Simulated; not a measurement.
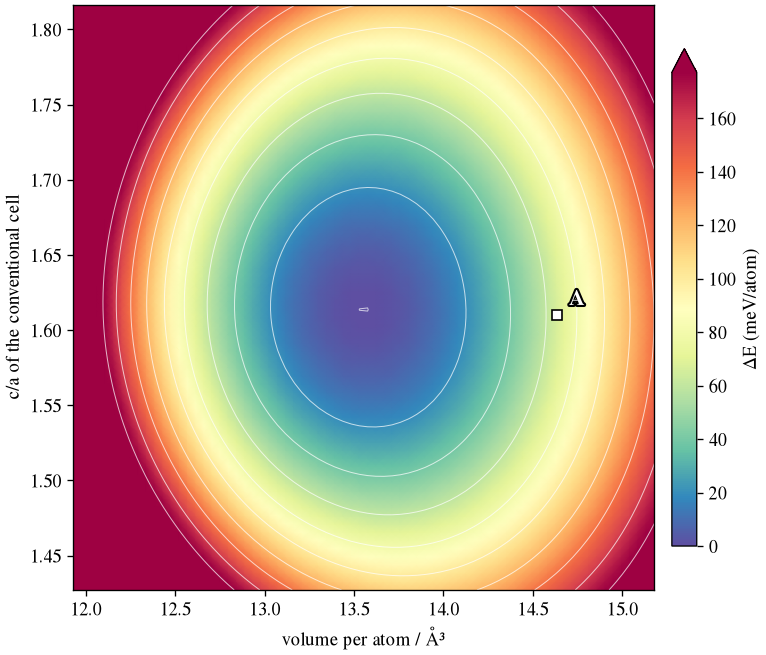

Rh (P6_3/mmc, No. 194; 2 atoms in the cell). 
- The energy is mapped over volume and the cell's shape.
- First axis: volume per atom. Second axis: c/a of the conventional cell.
- Nothing is relaxed (symmetry fixes all fractional coordinates).
- Grid: 7 × 7 points.
- Points are written as (first, second).
- Energies: meV/atom, counted from the lowest grid point.
- All numbers below come from DFT PBEsol, scalar-relativistic, plane waves, PAW. Settings: cutoff 420 eV, k-mesh 21×21×12 in the order of the run's cell vectors, gaussian smearing 0.15 eV, no spin polarisation.

Drawn: a smooth colour map with a few white contour lines, one colour for all values above the top of the scale, the point A. Between grid points the surface is interpolated.

> Which way does the force act at A, and how strong is it?

A, at (14.64 Å³, 1.610), is not a stationary point. The computed force is 115 meV/atom for each Å³ towards smaller values of volume per atom and nearly zero along c/a of the conventional cell.

PAW datasets: the set soft_1.

Timing: the run behind this (2 atoms in its input) took 13 min of wall time on one thread of Arm Neoverse N1. The command was `dft run input.yaml --threads 1 --pin off --max-ram 2048MiB --backend cpu --events-out ev --progress --plain --runs-dir out`. The host was shared, and the program was a development build.
